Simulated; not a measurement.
Geometry relaxation, with input and output: MnZn₂₃O₂₄ (part 3 of 3)

Continued. System: MnZn₂₃O₂₄ (defect cell, 48 atoms in the cell). Method: DFT PBE, scalar-relativistic, plane waves, PAW, spin-polarised; cutoff 420 eV, 2×2×2 k-mesh, Gaussian smearing of 0.01 eV, collinear spins. The structure derives from an entry of the Crystallography Open Database.

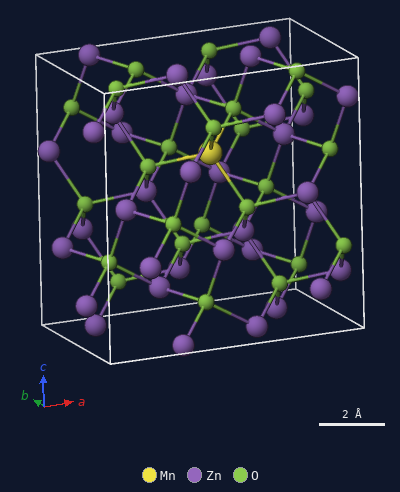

Figure 1. The geometry at step 2 of the log (ball-and-stick view of the cell of the calculation, seen slightly off an axis).

## Trajectory as extended XYZ (Å, eV, eV/Å), 2 frames, from step=1 to step=2
```
48
Lattice="3.2795 -5.6802 5.2933 3.2795 5.6802 5.2933 -6.5590 0.0000 5.2933" Properties=species:S:1:pos:R:3:forces:R:3 step=1 energy=-93863.81878
Mn   -1.6397   -0.9467    7.9388    0.0000   0.0000   0.0101
Zn   -1.6397   -0.9467   13.2355    0.0000   0.0000  -0.0077
Zn   -3.2840    1.9018    7.9437   -0.0016  -0.0010   0.0052
Zn    1.6493   -0.9470    7.9437   -0.0001   0.0019   0.0052
Zn    3.2821   -3.7890    7.9393   -0.0031   0.0035  -0.0014
Zn    0.0046    1.9026    7.9349    0.0018  -0.0027   0.0013
Zn   -0.0050    1.8853   13.2370    0.0017  -0.0008   0.0052
Zn    1.6403   -0.9434   13.2325   -0.0015  -0.0044  -0.0014
Zn   -4.9294   -0.9473    7.9349    0.0014   0.0029   0.0013
Zn    3.2763    1.8922    7.9393    0.0046   0.0009  -0.0014
Zn    0.0057   -3.7954    7.9349   -0.0033  -0.0002   0.0013
Zn    1.6397    4.7335    7.9430    0.0000   0.0000  -0.0055
Zn    0.0050   -1.8971   10.5990    0.0024  -0.0033   0.0023
Zn   -3.2801    3.7881   10.5870   -0.0011   0.0032   0.0012
Zn   -1.6390    0.9528   10.5990    0.0017   0.0037   0.0023
Zn    3.2809   -1.8935   10.5870    0.0033  -0.0006   0.0012
Zn    1.6418    0.9453    5.2922   -0.0019  -0.0005   0.0003
Zn    1.6375    0.9456   10.5854    0.0005   0.0019   0.0003
Zn   -1.6395   -4.7310   10.5854    0.0014  -0.0014   0.0003
Zn   -0.0077    3.7826   10.5749   -0.0008   0.0004  -0.0032
Zn   -3.2851   -1.8959   10.5990   -0.0041  -0.0004   0.0023
Zn    4.9184    0.9455   10.5870   -0.0022  -0.0026   0.0012
Zn   -1.6395    0.9555    5.2816    0.0007   0.0005  -0.0032
Zn    0.0075   -1.8980    5.2816    0.0001  -0.0009  -0.0032
O     0.0349   -1.9121    7.2830    0.0016  -0.0022  -0.0020
O     0.0007   -1.8888   12.6003    0.0007   0.0079   0.0035
O    -1.6410    0.9863    7.2830    0.0011   0.0024  -0.0020
O     3.2831   -1.8964    7.3070    0.0065  -0.0045   0.0035
O    -4.9162    0.9465    7.2983    0.0030  -0.0035  -0.0018
O     1.6381    0.9442    7.2983   -0.0045  -0.0008  -0.0018
O     1.6384    0.9494   12.5916    0.0015   0.0043  -0.0018
O     0.0015    3.7944    7.2999    0.0007   0.0071  -0.0029
O    -3.3131   -1.9143    7.2830   -0.0027  -0.0003  -0.0020
O    -1.6441    0.9450   12.6003   -0.0072  -0.0034   0.0035
O     1.6455   -4.7386    7.2999    0.0059  -0.0042  -0.0029
O     3.2722    3.7844    7.2999   -0.0065  -0.0030  -0.0029
O    -1.6397   -0.9467    9.9840    0.0000   0.0000  -0.0082
O     4.9192   -0.9467    9.9478    0.0000   0.0000   0.0062
O    -3.2774    1.8935    9.9492    0.0022  -0.0008  -0.0049
O     1.6388   -0.9486    9.9492   -0.0018  -0.0015  -0.0049
O     0.0050    1.8940    4.6508    0.0013   0.0028   0.0018
O    -0.0011    1.8895    9.9400   -0.0024  -0.0043  -0.0007
O    -3.2806   -3.7851    9.9492   -0.0004   0.0023  -0.0049
O    -1.6427    4.7376    9.9440   -0.0031  -0.0002   0.0018
O     1.6437   -0.9457    4.6468    0.0049   0.0001  -0.0007
O     3.2775    1.8888    9.9440    0.0017  -0.0025   0.0018
O    -0.0028   -3.7839    9.9400   -0.0026   0.0042  -0.0007
O    -1.6397   -0.9467    4.6585    0.0000   0.0000   0.0084
48
Lattice="3.2795 -5.6802 5.2933 3.2795 5.6802 5.2933 -6.5590 0.0000 5.2933" Properties=species:S:1:pos:R:3:forces:R:3 step=2 energy=-93863.81879
Mn   -1.6397   -0.9467    7.9388    0.0000   0.0000   0.0100
Zn   -1.6397   -0.9467   13.2355    0.0000   0.0000  -0.0077
Zn   -3.2840    1.9018    7.9437   -0.0016  -0.0011   0.0053
Zn    1.6493   -0.9470    7.9437   -0.0001   0.0019   0.0053
Zn    3.2821   -3.7890    7.9393   -0.0031   0.0035  -0.0014
Zn    0.0046    1.9026    7.9349    0.0018  -0.0028   0.0013
Zn   -0.0050    1.8853   13.2370    0.0017  -0.0008   0.0053
Zn    1.6403   -0.9434   13.2325   -0.0015  -0.0044  -0.0014
Zn   -4.9294   -0.9473    7.9349    0.0015   0.0030   0.0013
Zn    3.2763    1.8922    7.9393    0.0046   0.0009  -0.0014
Zn    0.0057   -3.7954    7.9349   -0.0033  -0.0002   0.0013
Zn    1.6397    4.7335    7.9430    0.0000   0.0000  -0.0054
Zn    0.0050   -1.8971   10.5990    0.0024  -0.0033   0.0023
Zn   -3.2801    3.7881   10.5870   -0.0011   0.0032   0.0012
Zn   -1.6390    0.9528   10.5990    0.0017   0.0038   0.0023
Zn    3.2809   -1.8935   10.5870    0.0033  -0.0006   0.0012
Zn    1.6418    0.9453    5.2922   -0.0019  -0.0005   0.0003
Zn    1.6375    0.9456   10.5854    0.0005   0.0019   0.0003
Zn   -1.6395   -4.7310   10.5854    0.0014  -0.0014   0.0003
Zn   -0.0077    3.7826   10.5749   -0.0007   0.0004  -0.0032
Zn   -3.2851   -1.8959   10.5990   -0.0041  -0.0004   0.0023
Zn    4.9184    0.9455   10.5870   -0.0022  -0.0026   0.0012
Zn   -1.6395    0.9555    5.2816    0.0007   0.0004  -0.0032
Zn    0.0075   -1.8980    5.2816    0.0000  -0.0008  -0.0032
O     0.0349   -1.9121    7.2830    0.0016  -0.0022  -0.0020
O     0.0007   -1.8888   12.6003    0.0007   0.0079   0.0035
O    -1.6410    0.9863    7.2830    0.0011   0.0024  -0.0020
O     3.2831   -1.8964    7.3070    0.0065  -0.0045   0.0035
O    -4.9162    0.9465    7.2983    0.0030  -0.0035  -0.0018
O     1.6381    0.9442    7.2983   -0.0045  -0.0008  -0.0018
O     1.6384    0.9494   12.5916    0.0015   0.0043  -0.0018
O     0.0015    3.7944    7.2999    0.0007   0.0072  -0.0029
O    -3.3131   -1.9143    7.2830   -0.0027  -0.0003  -0.0020
O    -1.6441    0.9450   12.6003   -0.0072  -0.0034   0.0035
O     1.6455   -4.7386    7.2999    0.0059  -0.0042  -0.0029
O     3.2722    3.7844    7.2999   -0.0065  -0.0030  -0.0029
O    -1.6397   -0.9467    9.9840    0.0000   0.0000  -0.0081
O     4.9192   -0.9467    9.9478    0.0000   0.0000   0.0062
O    -3.2774    1.8935    9.9492    0.0022  -0.0007  -0.0049
O     1.6388   -0.9486    9.9492   -0.0018  -0.0015  -0.0049
O     0.0050    1.8940    4.6508    0.0013   0.0028   0.0018
O    -0.0011    1.8895    9.9400   -0.0024  -0.0043  -0.0007
O    -3.2806   -3.7851    9.9492   -0.0005   0.0023  -0.0049
O    -1.6427    4.7376    9.9440   -0.0031  -0.0002   0.0018
O     1.6437   -0.9457    4.6468    0.0049   0.0001  -0.0007
O     3.2775    1.8888    9.9440    0.0017  -0.0026   0.0018
O    -0.0028   -3.7839    9.9400   -0.0025   0.0042  -0.0007
O    -1.6397   -0.9467    4.6585    0.0000   0.0000   0.0084
```

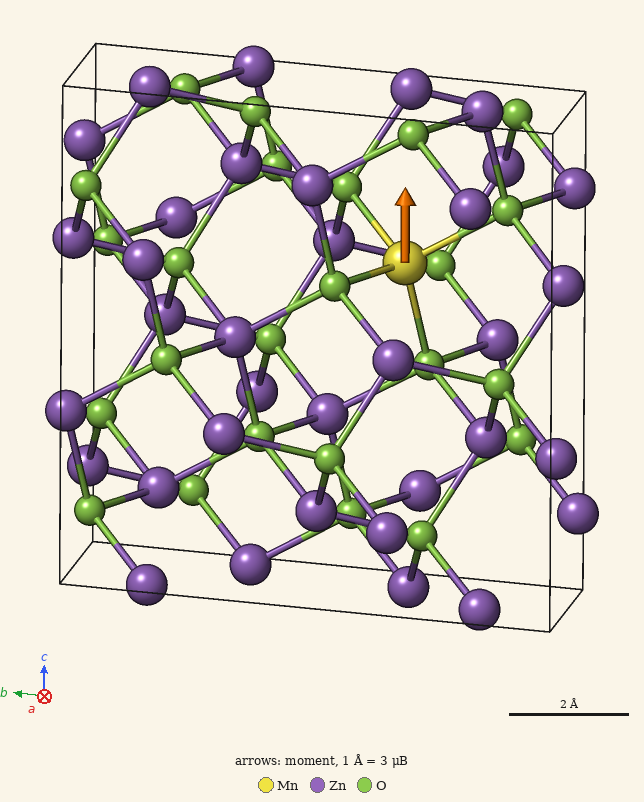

Figure 2. Magnetic moments of the sites as orange arrows (ball-and-stick view of the cell of the calculation, seen at an oblique angle); small moments hardly show. The run is collinear, so the axis drawn is arbitrary. Site moments: Mn1 (3.87 μB); O25, O27, O33 (0.05 μB). They are counted near the atoms and needn't add up to the moment of the cell. Atoms are counted from 1 in the order of the input.

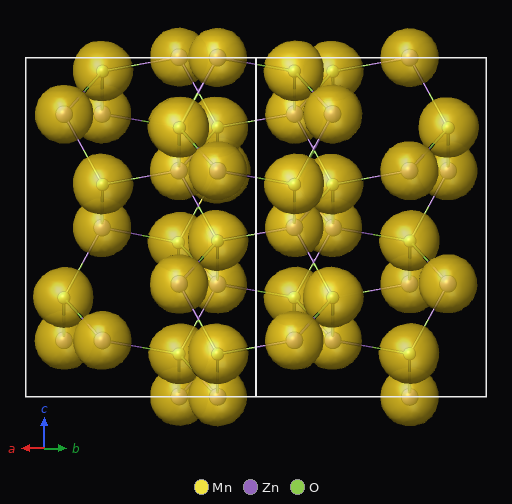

Figure 3. Isosurface of the valence charge density (pseudo) at 1 e/Å³ (yellow), seen along [110]. Sticks mark near contacts. The outline is the calculation cell. At this value the density breaks into separate islands; it holds about 70 % of the electrons treated as valence (semicore included). It is pinched off along the Zn–O (1.99 Å) and Mn–O (2.04 Å) contacts. On the grid the lowest density along these lines, outside the cores, is 0.57 e/Å³ (Zn–O, 1.99 Å) and 0.55 e/Å³ (Mn–O, 2.04 Å). The fields are those of the smooth PAW valence density.

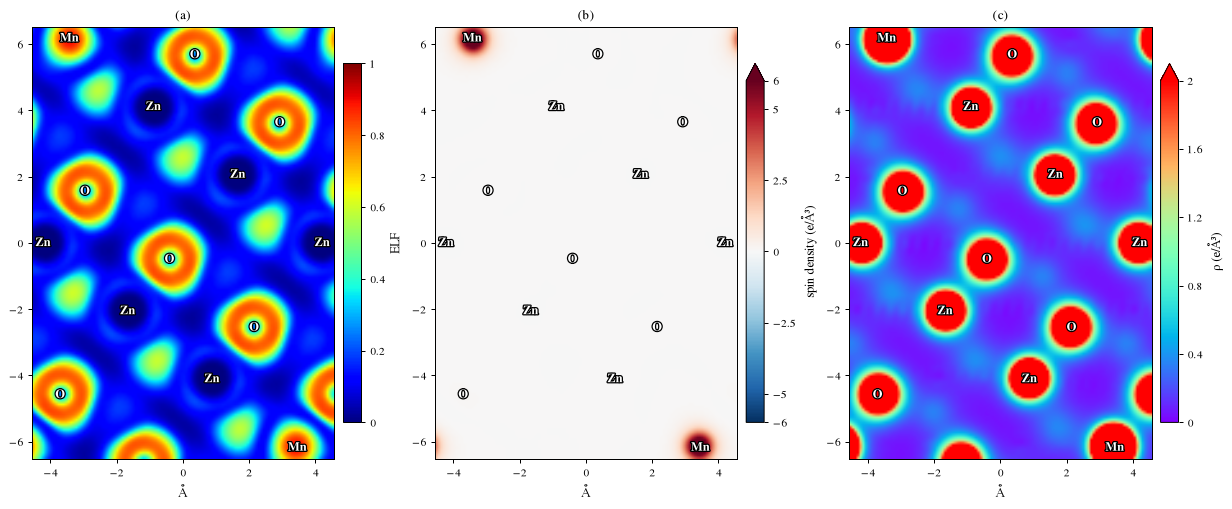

Figure 4. (a) ELF; (b) spin density; (c) valence electron density on the (101̄) plane of the calculation cell. The section cuts through Mn, Zn and O sites. Zn–O (2.01 Å): ρ at the midpoint is about 0.56 e/Å³; the ELF is about 0.25 at the midpoint. Away from the nuclei the density in this plane falls to 0.03 e/Å³ at its lowest. The strong features right at Mn lie inside the PAW spheres (semicore, d or f shells) and say nothing about bonding. The largest spin moments sit on Mn: +3.9 μB in one cell of 48 atoms: a single local moment. The cell of the calculation (48 atoms) carries 5.0 μB net.

The run was set up as follows.

## Input file
```yaml
crystal:
  lattice:
    - [3.2794860173, -5.6802364047, 5.2932739962]
    - [3.2794860173, 5.6802364047, 5.2932739962]
    - [-6.5589720346, 0.0, 5.2932739962]
  atoms:
    - { symbol: Mn, position: [0.4999273688, 0.3332607022, 0.6665940355], spin: 1.0 }
    - { symbol: Zn, position: [0.8334796048, 0.6668129382, 1.0001462715] }
    - { symbol: Zn, position: [0.1659351691, 0.5007484372, 0.8340278517] }
    - { symbol: Zn, position: [0.6674151039, 0.5006945184, 0.3326018358] }
    - { symbol: Zn, position: [1.0002782695, 0.333236603, 0.1663608459] }
    - { symbol: Zn, position: [0.3324424287, 0.6673904314, 0.4992223474] }
    - { symbol: Zn, position: [0.667361185, 0.9992685025, 0.8340817705] }
    - { symbol: Zn, position: [0.9996941792, 0.8336116028, 0.6665699364] }
    - { symbol: Zn, position: [0.3325556807, 0.1657757621, 1.0007237647] }
    - { symbol: Zn, position: [0.4999032697, 0.8330275125, 0.1669449362] }
    - { symbol: Zn, position: [0.8340570981, 0.165889014, 0.4991090954] }
    - { symbol: Zn, position: [0.1668609596, 1.000194293, 0.3335276263] }
    - { symbol: Zn, position: [0.8346930963, 0.5007134884, 0.6669461858] }
    - { symbol: Zn, position: [0.1665455291, 0.8334412988, 1.0000898893] }
    - { symbol: Zn, position: [0.5002795191, 0.6680264296, 0.8340468218] }
    - { symbol: Zn, position: [1.0001079654, 0.666756556, 0.3332121957] }
    - { symbol: Zn, position: [0.3334955411, 0.4999094827, 0.1663851399] }
    - { symbol: Zn, position: [0.6665761494, 0.8330518066, 0.5001622078] }
    - { symbol: Zn, position: [0.9997184732, 0.1668288745, 0.833242816] }
    - { symbol: Zn, position: [0.3325788722, 0.9985003964, 0.6667171221] }
    - { symbol: Zn, position: [0.6673801551, 0.3336128524, 1.0013597629] }
    - { symbol: Zn, position: [0.8334232226, 0.9998788624, 0.1667746321] }
    - { symbol: Zn, position: [0.1651670631, 0.3333837887, 0.4992455389] }
    - { symbol: Zn, position: [0.5000504554, 0.1659122055, 0.3318337297] }
    - { symbol: O, position: [0.6287155807, 0.2920973978, 0.4550869458] }
    - { symbol: O, position: [0.9597747796, 0.6272576394, 0.793403287] }
    - { symbol: O, position: [0.2884202791, 0.462048914, 0.6254307311] }
    - { symbol: O, position: [0.7939243061, 0.4600699537, 0.1264414463] }
    - { symbol: O, position: [0.1264355066, 0.2930695263, 0.9592874077] }
    - { symbol: O, position: [0.459736193, 0.6259540744, 0.2931021733] }
    - { symbol: O, position: [0.792620741, 0.9597688399, 0.6264028596] }
    - { symbol: O, position: [0.1257748892, 0.7937738645, 0.4595418209] }
    - { symbol: O, position: [0.4587640645, 0.1217536125, 0.7953822473] }
    - { symbol: O, position: [0.6267366203, 0.7931081129, 0.9605909727] }
    - { symbol: O, position: [0.9604405311, 0.1262084876, 0.2924415558] }
    - { symbol: O, position: [0.2928751542, 0.9591082225, 0.1271071978] }
    - { symbol: O, position: [0.6287201457, 0.462053479, 0.7953868123] }
    - { symbol: O, position: [0.9597766679, 0.7931100012, 0.1264433345] }
    - { symbol: O, position: [0.2932984133, 0.6266487299, 0.9596532768] }
    - { symbol: O, position: [0.7933153966, 0.6263199435, 0.45996508] }
    - { symbol: O, position: [0.1264077101, 0.4598410789, 0.2923665869] }
    - { symbol: O, position: [0.4595743402, 0.7922234148, 0.6260651566] }
    - { symbol: O, position: [0.7929866102, 0.1266317467, 0.9599820632] }
    - { symbol: O, position: [0.1256999202, 0.9597410434, 0.7931744122] }
    - { symbol: O, position: [0.4593984899, 0.2929076735, 0.1255567481] }
    - { symbol: O, position: [0.6265077456, 0.9590332536, 0.2930743767] }
    - { symbol: O, position: [0.9588900814, 0.2927318233, 0.6262410068] }
    - { symbol: O, position: [0.2933594744, 0.1266928078, 0.4600261411] }
  host:
    lattice:
      - [3.2794860173, 0.0, 0.0]
      - [-1.6397430087, 2.8401182023, 0.0]
      - [0.0, 0.0, 5.2932739962]
    atoms:
      - { symbol: Zn, position: [0.3333333333, 0.6666666667, 0.4999685894] }
      - { symbol: Zn, position: [0.6666666667, 0.3333333333, -3.14106e-05] }
      - { symbol: O, position: [0.6666666667, 0.3333333333, 0.3790414106] }
      - { symbol: O, position: [0.3333333333, 0.6666666667, 0.8790414106] }
basis:
  ecutwfc: 420
  xc_grid: 2
kpoints:
  mp_grid: { grid: [2, 2, 2], shift: [0.5, 0.5, 0.5] }
hamiltonian:
  xc: pbe
scf:
  occupations: { method: gaussian, width: 0.01 }
output:
  forces: true
  stress: false
  eigenvalues: true
  populations: true
  charged_corrections: { defect_position: [0.49998953, 0.33332286, 0.6666562] }
  write_density: true
  write_potential: true
  elf: true
  volumetric_format: npy
magnetization:
  spin_polarized: true
relax:
  adjacent_minimum: "off"
  f_tol: 0.025
  max_steps: 60
```

Run as:
```bash
dft run input.yaml --threads 8 --pin off --max-ram 22528MiB --backend cpu --events-out ev --progress --plain --runs-dir out
```

## Key numbers

```json
{"quantity": "outcome", "value": "converged"}
{"quantity": "electrons treated", "value": "435"}
{"quantity": "free energy", "value": "−93863.8188 eV"}
{"quantity": "Fermi energy", "value": "8.309 eV"}
{"quantity": "gap on the k-point mesh", "value": "0.82 eV"}
{"quantity": "net moment of the cell", "value": "5.00 μB"}
{"quantity": "integrated absolute moment", "value": "5.02 μB"}
{"quantity": "final volume", "value": "591.63 Å³"}
{"quantity": "largest force (length of the vector) at the end", "value": "0.010 eV/Å"}
{"quantity": "hardware", "value": "8 threads of Arm Neoverse N1, 24 GiB of memory available, shared host"}
{"quantity": "wall time", "value": "1.9 min (CPU time 14 min)"}
{"quantity": "peak memory", "value": "3.3 GiB"}
```

Semilocal DFT without U tends to delocalise the d electrons of such compounds and to underestimate the gap.
